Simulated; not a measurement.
**GaSe: geometry relaxation (part 1 of 3)**

GaSe (slab, 8 atoms in the cell), computed with DFT PBE+D3(BJ), scalar-relativistic, plane waves, PAW, no spin polarisation.

The structure derives from a Materials Project entry. The input holds or restrains some coordinates. Forces given for the steps count only the free coordinates. It belongs to a series of runs on one base structure; here: bilayer, upper layer shifted by (0, 0).

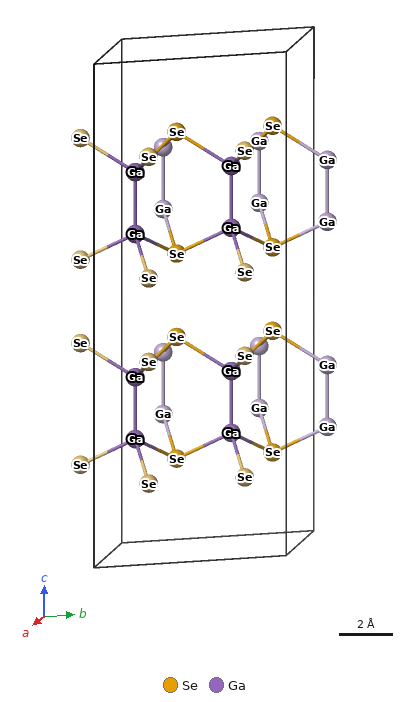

*The input geometry (ball-and-stick view of the 1 × 2 repeat of the cell, with the vacuum cut short, seen slightly off an axis; neighbours outside the cell are drawn fainter). An atom can appear more than once, as a periodic image.*

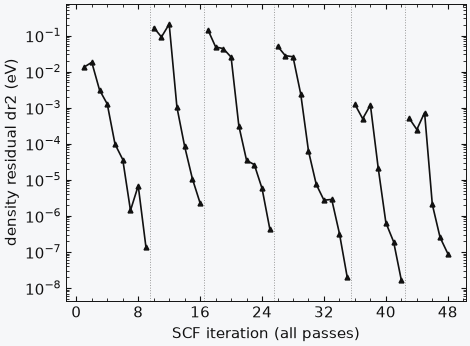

*Convergence of the self-consistent field: density residual dr2 against the SCF iteration. The dotted lines part the SCF passes of the relaxation: geometry steps, rejected trials and re-solves on a re-selected basis.*

The 6 passes take 6 to 10 iterations each, 48 in all.

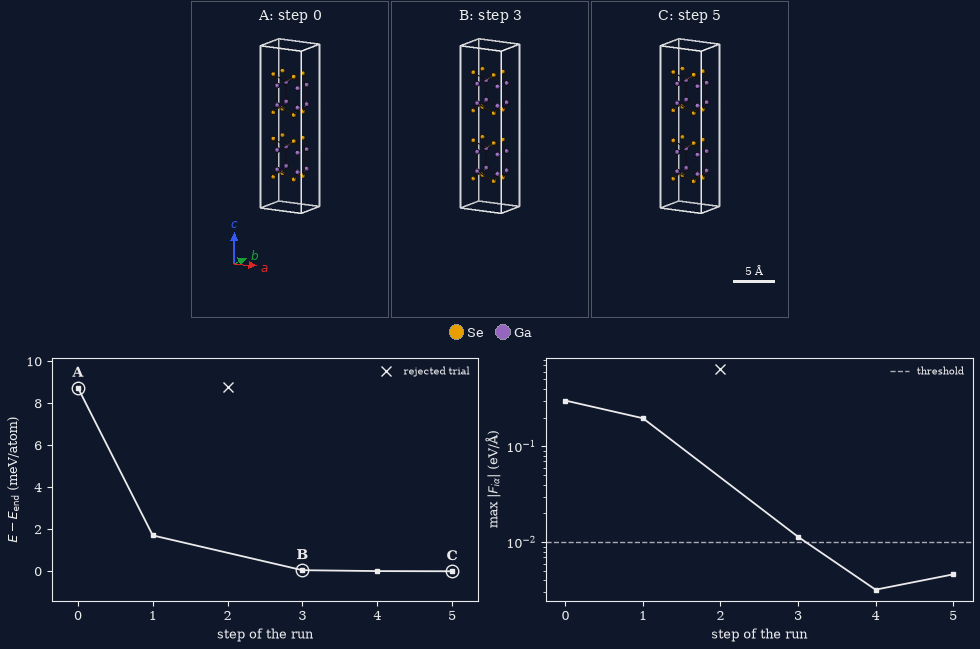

*Frames of the restrained relaxation (ball-and-stick view of the 2 × 2 repeat of the cell, with the vacuum cut short, seen slightly off an axis) above the curves, on which the letters mark them (the first geometry is step 0 here and step 1 in the log).*

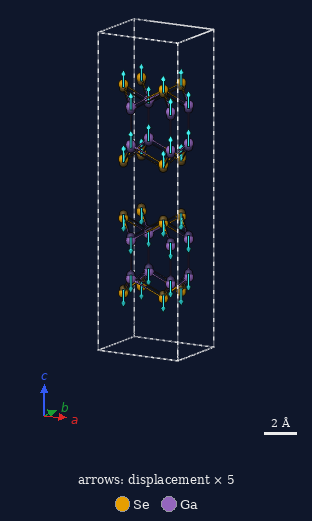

*Start (faint) and end (solid) with the displacements as teal arrows, magnified 5 times (ball-and-stick view of the 2 × 2 repeat of the cell, with the vacuum cut short, seen slightly off an axis).*

After 5 geometry steps the energy has fallen by 8.7 meV per atom. Largest force component: 0.3 eV/Å at the start, 0.0046 eV/Å at the end. The line search rejected the trial step at point 2 (counted from 0) and went back. The largest moves, 0.24 Å, are those of 8 atoms (Se1, Ga2, Ga3, Se4 and others). Largest moves by element: Se 0.24 Å, Ga 0.24 Å. The cell doesn't change. (Atoms are counted from 1 in the order of the input.)

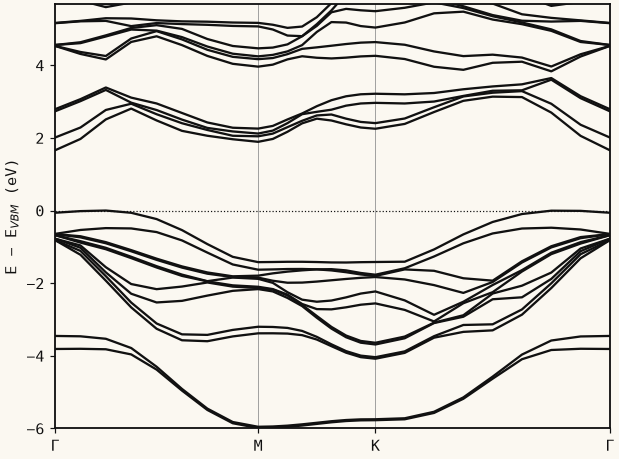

*Band structure along Γ–M–K–Γ, with energies from the valence-band top.*

There is a gap of 1.66 eV on this path, indirect, from between Γ and M to Γ.

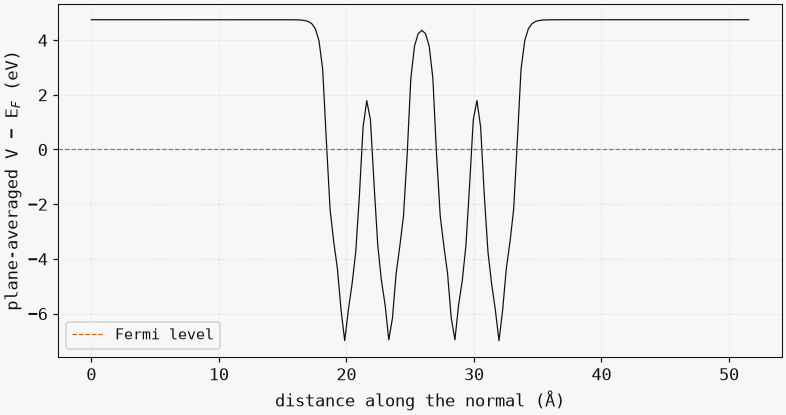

*Plane average of the electrostatic potential energy of an electron across the cell, from the Fermi level.*

The vacuum level lies 4.74 eV above the Fermi level.

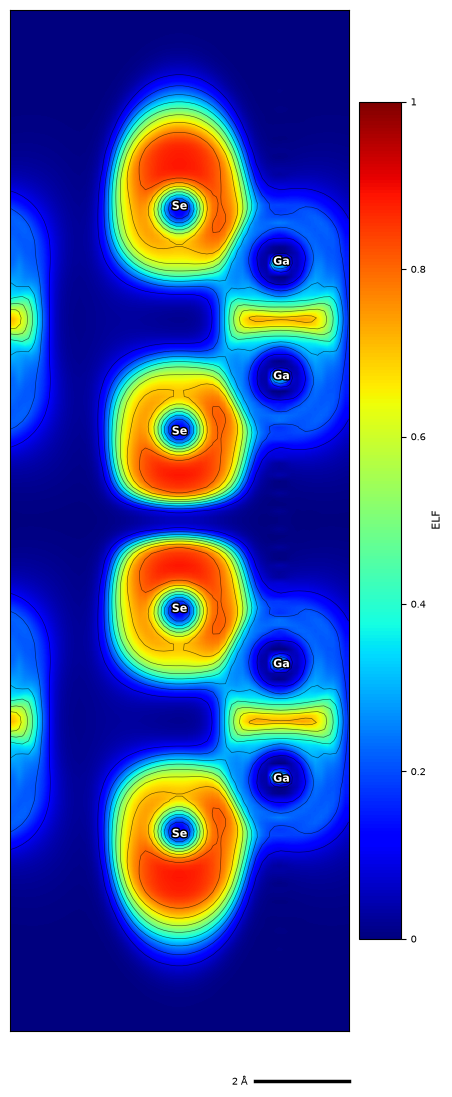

*ELF on the (110) plane of the calculation cell, a cut from vacuum to vacuum.*

Ga–Ga (2.45 Å): the ELF peaks at about 0.70 between the atoms (a shared electron pair). Ga–Se (2.48 Å): the ELF is about 0.70 at the midpoint. Core electrons are frozen (PAW), so the fields are smoothed inside the atomic spheres.

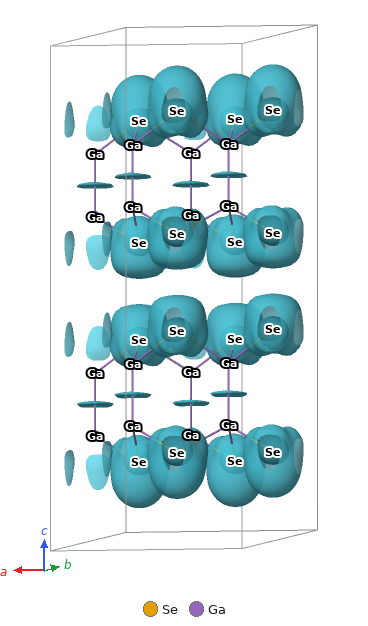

*Isosurface of the electron localisation function at 0.7 (cyan), seen at an oblique angle. Core shells and regions of very low density are left out. Sticks mark near contacts.*

Ga–Se (2.48 Å): the ELF is about 0.70 at the midpoint.

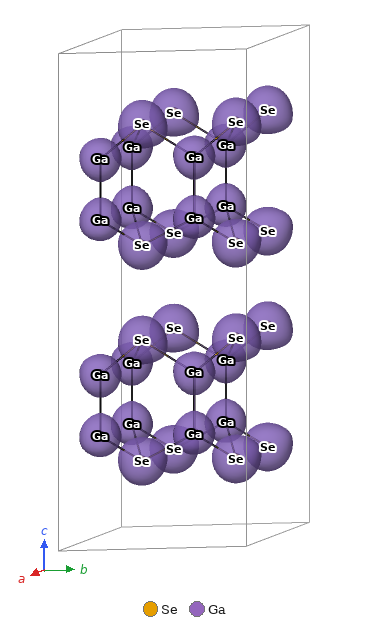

*Isosurface of the valence electron density at 0.6 e/Å³ (purple), seen slightly off an axis. Sticks mark near contacts.*

At this value the density breaks into separate islands; it holds about 75 % of the electrons treated as valence (semicore included). It is pinched off along the Ga–Ga (2.45 Å) and Ga–Se (2.48 Å) contacts. On the grid the lowest density along these lines, outside the cores, is 0.44 e/Å³ (Ga–Ga, 2.45 Å) and 0.45 e/Å³ (Ga–Se, 2.48 Å).

These pictures come from the run below.

**The input**
```yaml
crystal:
  lattice:
    - [3.7701327048, 0.0, 0.0]
    - [-1.8850663524, 3.265030698, 0.0]
    - [0.0, 0.0, 51.8349433951]
  atoms:
    - { symbol: Se, position: [0.3333333333, 0.6666666667, 0.3753980341] }
    - { symbol: Ga, position: [0.6666666667, 0.3333333333, 0.3981943254] }
    - { symbol: Ga, position: [0.6666666667, 0.3333333333, 0.4453723711] }
    - { symbol: Se, position: [0.3333333333, 0.6666666667, 0.4681681913] }
    - { symbol: Se, position: [0.3333333333, 0.6666666667, 0.5318318087] }
    - { symbol: Ga, position: [0.6666666667, 0.3333333333, 0.5546281] }
    - { symbol: Ga, position: [0.6666666667, 0.3333333333, 0.6018061457] }
    - { symbol: Se, position: [0.3333333333, 0.6666666667, 0.6246019659] }
  periodic: [true, true, false]
basis:
  ecutwfc: 420
kpoints:
  mp_grid: { grid: [12, 12, 1] }
  band_path:
    path:
      - [0, 0, 0]
      - [0.5, 0, 0]
      - [0.3333333333333, 0.3333333333333, 0]
      - [0, 0, 0]
    npoints: 8
hamiltonian:
  xc: pbe
  dispersion: d3bj
scf:
  occupations: { method: gaussian, width: 0.02 }
output:
  forces: true
  stress: true
  eigenvalues: true
  write_density: true
  write_potential: true
  elf: true
  volumetric_format: npy
relax:
  adjacent_minimum: "off"
  f_tol: 0.01
  max_steps: 50
  constraints: [{ sites: [0, 4], fix: xy }]
```

Launch command:
```bash
dft run input.yaml --threads 4 --pin off --max-ram 10240MiB --backend cpu --events-out ev --progress --plain --runs-dir out
```

**Output**
```
Warning: the atoms were moved onto the symmetric positions of the space group found under crystal.symmetry.tolerance 1.0e-5 (fractional; no operation is sought that the atoms, as they stand in a round, miss by more than twice it, and no atom is moved by as much as it), and the run uses the moved positions. Before a round's move an operation carried an atom to 1.22e-5 Å from where it should land, the largest such distance. Atom 1 (counting from 0) moved farthest, by 1.22e-5 Å; the longest move in fractions of the cell, of whichever atom, is 0.02 of the tolerance, in 1 round. To run the atoms as typed, lower crystal.symmetry.tolerance until the operations that they miss are no longer found, or set crystal.symmetry.detect: false (a key that needs symmetry detection or time reversal refuses this as the deck is read). The positions used, in the order of the run's atom list: position: [0.3333333333333333, 0.6666666666666666, 0.37539803410000006]; position: [0.6666666666666666, 0.3333333333333333, 0.39819408985]; position: [0.6666666666666666, 0.3333333333333333, 0.44537213555000005]; position: [0.3333333333333333, 0.6666666666666666, 0.4681681913]; position: [0.3333333333333333, 0.6666666666666666, 0.5318318087]; position: [0.6666666666666666, 0.3333333333333333, 0.55462786445]; position: [0.6666666666666666, 0.3333333333333333, 0.6018059101500001]; position: [0.3333333333333333, 0.6666666666666666, 0.6246019659]; The lattice was moved too: crystal.lattice keeps the space group found at crystal.symmetry.tolerance 1.0e-5 only nearly: the operation that it misses by the most changes a squared length by the fraction 2.47e-12. The run uses the lattice that is a stretch of the typed one, with no rotation, onto the one that keeps every operation to a double's rounding (on a very oblique basis the stretch itself rounds by more); the deck's lattice vector that moved farthest moved by 2.69e-12 Å. To run the lattice as typed, set crystal.symmetry.detect: false, as for the atoms. crystal.lattice made exact, in Å and degrees: [[3.7701327048026916, 0.0, 0.0], [-1.8850663524013458, 3.265030697997669, 0.0], [0.0, 0.0, 51.8349433951]]. Pasted over the deck's crystal.lattice, beside positions in fractional coordinates, it runs the same cell (given as lengths and angles, that cell in the form's own orientation, a rigid turn of the misfit's size from the one run here, for which a checkpoint.post_process_only pass over this run's state can be refused: where this run relaxes nothing, give such a pass this deck's own crystal.lattice, as typed; behind a relaxation, as crystal.lattice, the state's own cell, identity.cell in its checkpoint.json), and a matrix so pasted ends this notice, except on a very skew basis of the lattice, where the rounding of the pasted numbers themselves can read as a misfit: the cell is then moved again, and that move is told again. The lattice as run is in this notice's lattice.as_run_ang field (Run.prep()["deck_notices"] in Python, the deck_notice line of an events file, deck_notices of dft run --dry-run=json, or deck_notices in record.json in the deck's checkpoint.write directory).
Warning: crystal.symmetry: narrowed to the stabiliser of the relax constraints — unitary ops 12 → 6; lowered at sites 0, 3, 4, 7 (the operations that carried what is held of a site onto what its image site leaves free; the constrained walk keeps no symmetry that its constraints do not admit)
Warning: output.stress: scf.convergence.dr2_threshold = 1e-7 eV (the SCF's general default) is looser than the 8e-10 eV advised for a printed stress (1e-10 eV for each atom of the cell: 8). What an SCF threshold leaves in a stress goes as its square root, and in the free energy as the threshold itself, and one threshold admits the most on a small cell: of the crystals measured, under no hybrid functional and no lock of the moments, on runs that ended without the residual-converged pass, on stresses that held no estimate of that error, the worst erred by over 100 MPa in a component at 1e-7 eV an atom and by under 5 at 1e-10. Every solve of this run answers to scf.convergence.dr2_threshold, and the tensor of one is reported: a single SCF on the reported geometry and on this run's grids (its basis.xc_grid and basis.ecutrho_ratio typed), with scf.convergence.dr2_threshold at 8e-10 eV or tighter, prints it and tightens no other solve. Else set scf.convergence.dr2_threshold to 8e-10 eV or tighter. The threshold is an SCF's pass mark: one that does not reach it within its budget of iterations ends unconverged, or closes short of it on a stop that the run arms, and scf.convergence.dr2_threshold's page says what that costs each kind of run
Engine: dft, x86_64-unknown-linux-gnu
Pseudopotentials: kind: paw
Pseudopotential: Se, paw, valence charge 16, recommended cutoff 420 eV (normal), Se.paw
Pseudopotential: Ga, paw, valence charge 13, recommended cutoff 420 eV (normal), Ga.paw
Functional definition: PBE
  parameter kappa = 0.804
  parameter beta = 0.06672455060314922
  exchange = pbe_x(kappa = kappa, mu = beta*pi^2/3)
  correlation = pbe_c(beta = beta)
Crystal: 8 atoms, lattice volume = 638.067 Å³
Basis set: ecut = 420 eV, 12557 PW (Γ), exchange–correlation on 54×54×720 points (8 copies of the dense FFT grid, shifted against one another)
Bands: 70, of which v1, the nominal top of the filled ones, is band 58 counted from 1 (57 counted from 0)
Symmetry: 6 space group operations
```

Cost: the PBE+D3(BJ) relaxation behind this (8 atoms in its input) took 3.3 min on 4 threads of Intel Xeon Platinum 8259CL (Skylake/Cascade Lake), with a peak memory of 1.9 GiB. The host was shared with other jobs. The program was a development build.
